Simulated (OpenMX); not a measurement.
# Pd (Palladium) (Fm-3m) in OpenMX: reference runs, part 2 of 2

OpenMX 3.8.5. The steps go on from the part before.

### 6 Single point, PBE, 14.16 Å³/atom (volume scaled by 0.96)

The input, Pd.dat:

```
System.CurrrentDirectory             ./
System.Name                          Pd
DATA.PATH                            ./DFT_DATA13
level.of.stdout                      1
level.of.fileout                     0
Species.Number                       1
<Definition.of.Atomic.Species
  Pd  Pd7.0-s3p2d2           Pd_PBE13
Definition.of.Atomic.Species>

Atoms.Number                         1
Atoms.SpeciesAndCoordinates.Unit     FRAC
<Atoms.SpeciesAndCoordinates
    1  Pd    0.0000000000    0.0000000000    0.0000000000   8.000  8.000
Atoms.SpeciesAndCoordinates>

Atoms.UnitVectors.Unit               Ang
<Atoms.UnitVectors
     0.0000000000    1.9201927211    1.9201927211
     1.9201927211    0.0000000000    1.9201927211
     1.9201927211    1.9201927211    0.0000000000
Atoms.UnitVectors>

scf.XcType                           GGA-PBE
scf.SpinPolarization                 off
scf.ElectronicTemperature            580.226
scf.maxIter                          100
scf.EigenvalueSolver                 band
scf.Kgrid                            13 13 13
scf.Mixing.Type                      rmm-diisk
scf.Init.Mixing.Weight               0.05
scf.Min.Mixing.Weight                0.001
scf.Max.Mixing.Weight                0.3
scf.Mixing.History                   25
scf.Mixing.StartPulay                8
scf.criterion                        1.0e-8
MD.Type                              nomd
scf.Ngrid                            27 27 27
scf.energycutoff                     400.0
```

Potentials or basis: OpenMX 2013 PBE set, Pd7.0-s3p2d2, fixed grid of 27 × 27 × 27 points.

Run with:

```console
openmx Pd.dat -nt 1 > Pd.std
```

Wall time 54 s (1 thread of Arm Neoverse V2, shared host); peak memory 0.47 GiB.

The run converged. Its results:

| Quantity | Value |
| --- | --- |
| Free energy | -2685.2622 eV |
| Band gap on the k mesh | none (metal or under the smearing width) |

Caveat: the basis of atomic orbitals isn't converged, which shifts pressures, moduli and gaps.

### 7 Single point, PBE, 15.34 Å³/atom (volume scaled by 1.04)

Pd.dat, as its differences from that of step 6:

```diff
@@ -18,5 +18,5 @@
 <Atoms.UnitVectors
-     0.0000000000    1.9201927211    1.9201927211
-     1.9201927211    0.0000000000    1.9201927211
-     1.9201927211    1.9201927211    0.0000000000
+     0.0000000000    1.9721147795    1.9721147795
+     1.9721147795    0.0000000000    1.9721147795
+     1.9721147795    1.9721147795    0.0000000000
 Atoms.UnitVectors>
```

Run with:

```console
openmx Pd.dat -nt 1 > Pd.std
```

It took 52 s on 1 thread of Arm Neoverse V2, shared host; peak memory 0.45 GiB.

Results (log left out):

```
Free energy            : -2685.3551 eV
Band gap on the k mesh : none (metal or under the smearing width)
```

Caveat: the basis of atomic orbitals isn't converged, which shifts pressures, moduli and gaps.

### 8 Single point, PBE, 13.87 Å³/atom (volume scaled by 0.94)

Pd.dat, as its differences from that of step 7:

```diff
@@ -18,5 +18,5 @@
 <Atoms.UnitVectors
-     0.0000000000    1.9721147795    1.9721147795
-     1.9721147795    0.0000000000    1.9721147795
-     1.9721147795    1.9721147795    0.0000000000
+     0.0000000000    1.9067643606    1.9067643606
+     1.9067643606    0.0000000000    1.9067643606
+     1.9067643606    1.9067643606    0.0000000000
 Atoms.UnitVectors>
```

Run with:

```console
openmx Pd.dat -nt 1 > Pd.std
```

Wall time 54 s (1 thread of Arm Neoverse V2, shared host); peak memory 0.48 GiB.

The run converged. Its results:

- Free energy: -2685.2145 eV
- Band gap on the k mesh: none (metal or under the smearing width)

Caveat: the basis of atomic orbitals isn't converged, which shifts pressures, moduli and gaps.

### 9 Single point, PBE, 15.64 Å³/atom (volume scaled by 1.06)

Pd.dat, as its differences from that of step 8:

```diff
@@ -18,5 +18,5 @@
 <Atoms.UnitVectors
-     0.0000000000    1.9067643606    1.9067643606
-     1.9067643606    0.0000000000    1.9067643606
-     1.9067643606    1.9067643606    0.0000000000
+     0.0000000000    1.9846763588    1.9846763588
+     1.9846763588    0.0000000000    1.9846763588
+     1.9846763588    1.9846763588    0.0000000000
 Atoms.UnitVectors>
```

Potentials or basis: OpenMX 2013 PBE set, Pd7.0-s3p2d2, fixed grid of 27 × 27 × 27 points.

Run with:

```console
openmx Pd.dat -nt 1 > Pd.std
```

Run time: 39 s. Hardware: 1 thread of Arm Neoverse V2, shared host; peak memory 0.41 GiB.

It converged, with:

```
Free energy            : -2685.3591 eV
Band gap on the k mesh : none (metal or under the smearing width)
```

Caveat: the basis of atomic orbitals isn't converged, which shifts pressures, moduli and gaps.

### 10 Equation of state, PBE

Potentials or basis: OpenMX 2013 PBE set, Pd7.0-s3p2d2, fixed grid of 27 × 27 × 27 points.

This step only gathers the single runs of the series.

Results:

```yaml
Equilibrium_volume: "15.69 Å³/atom (rough: see the caveat)"
Bulk_modulus: 167 GPa (rough)
```

Energy against volume, from the lowest point:
| volume (Å³/atom) | energy (meV/atom) |
| --- | --- |
| 13.865 | 144.60 |
| 14.160 | 96.89 |
| 14.455 | 60.51 |
| 14.750 | 33.71 |
| 15.045 | 14.96 |
| 15.340 | 4.02 |
| 15.635 | 0.00 |

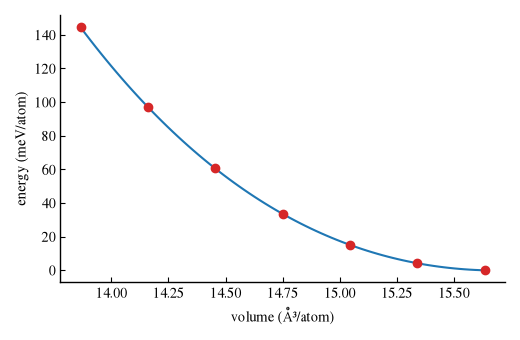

Energy against volume with the fitted curve.

Caveat: the fit and the printed pressures may not fully agree, or the minimum may lie at the end of the range; volumes in these bases differ from converged ones by about 1 %, for some elements by several; the basis of atomic orbitals isn't converged, which shifts pressures, moduli and gaps.

### 11 The runs side by side

| task | potentials or basis | cell | max SCF cycles | grid points, held for all volumes | gap on the mesh (eV) | pressure (GPa) |
| --- | --- | --- | --- | --- | --- | --- |
| single point | OpenMX 2013 PBE set, Pd7.0-s3p2d2, grid cutoff 400 Ry | as given | 100 | - | none | 12.3 |
| single point | OpenMX 2013 PBE set, Pd7.0-s3p2d2, grid cutoff 400 Ry | cell strained at random at fixed volume | 100 | - | none | 12.4 |
| equation of state | OpenMX 2013 PBE set, Pd7.0-s3p2d2, fixed grid of 27 × 27 × 27 points | as given | - | 27 × 27 × 27 | - | - |

Alike in all rows: level PBE; no spin polarisation; k mesh 13 × 13 × 13; smearing fermi-dirac 0.05 eV.

Caveats: the basis of atomic orbitals isn't converged, which shifts pressures, moduli and gaps; the fit and the printed pressures may not fully agree, or the minimum may lie at the end of the range (some runs); volumes in these bases differ from converged ones by about 1 %, for some elements by several (some runs).

Total energies depend on the potentials used, so only differences within one code and one set of settings carry meaning.
